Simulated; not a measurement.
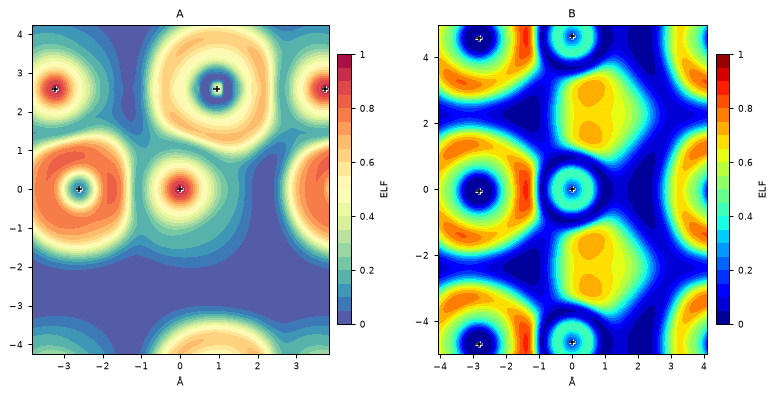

The electron localisation function of 2 systems, each on a plane through atoms (crosses mark nuclei in the plane).

Method: DFT, PBE, plane waves, PAW.

System 1: MgTe, the (110) plane of the conventional cell. Space group Cmc2₁; started from the measured structure prototype, which need not be the ambient phase; changed on purpose from its base cell (uniaxial x strain +5.2%).

```yaml
crystal:
  lattice:
    - [4.81508, 0.00000, 0.00000]
    - [0.00000, -7.92848, 0.00000]
    - [0.00000, 0.00000, -7.45558]
  atoms:
    - { symbol: Mg, position: [0.00000, 0.66568, 0.99785] }
    - { symbol: Mg, position: [0.50000, 0.16568, 0.99785] }
    - { symbol: Mg, position: [0.50000, 0.83432, 0.49785] }
    - { symbol: Mg, position: [0.00000, 0.33432, 0.49785] }
    - { symbol: Te, position: [0.00000, 0.67410, 0.61715] }
    - { symbol: Te, position: [0.50000, 0.17410, 0.61715] }
    - { symbol: Te, position: [0.50000, 0.82590, 0.11715] }
    - { symbol: Te, position: [0.00000, 0.32590, 0.11715] }
```

System 2: Cd₂TeSe, the (110) plane of the conventional cell. Space group P3m1; a structure from a database of computed crystals, not necessarily the ambient phase; started from the database structure prototype, which need not be the ambient phase; changed on purpose from its base cell (uniaxial z strain -5.2%); computed pressure about 4 GPa in this cell.

```
Cd Te Se
1.0
     4.48741    0.00000    0.00000
    -2.24371    3.88621    0.00000
     0.00000    0.00000    6.95463
Cd Te Se
2 1 1
Direct
  0.66667 0.33333 0.48817
  0.00000 0.00000 0.02391
  0.00000 0.00000 0.62300
  0.66667 0.33333 0.11292
```

Which map belongs to which system?

Answer. Panel A is system 2, Cd₂TeSe: the plane holds Cd, Te and Se. Cd–Se (2.61 Å): the ELF is about 0.40 at the midpoint. Panel B is system 1, MgTe: the plane holds Mg and Te. Mg–Te (2.84 Å): the ELF peaks at about 0.85 in the valence shell of Te, 1.4 Å from its nucleus, and is about 0.85 at the midpoint.

Of two timed runs behind this (PBE single point; inputs of 4 atoms), the shorter took 4 s of wall time and the longer 6.3 s, on 4 threads of Arm Neoverse V1 or Arm Neoverse V2. Launch command: `dft run input.yaml --threads 4 --pin off --max-ram 4608MiB --backend cpu --events-out ev --progress --plain --runs-dir out`. The hosts were shared, and the program was a development build.
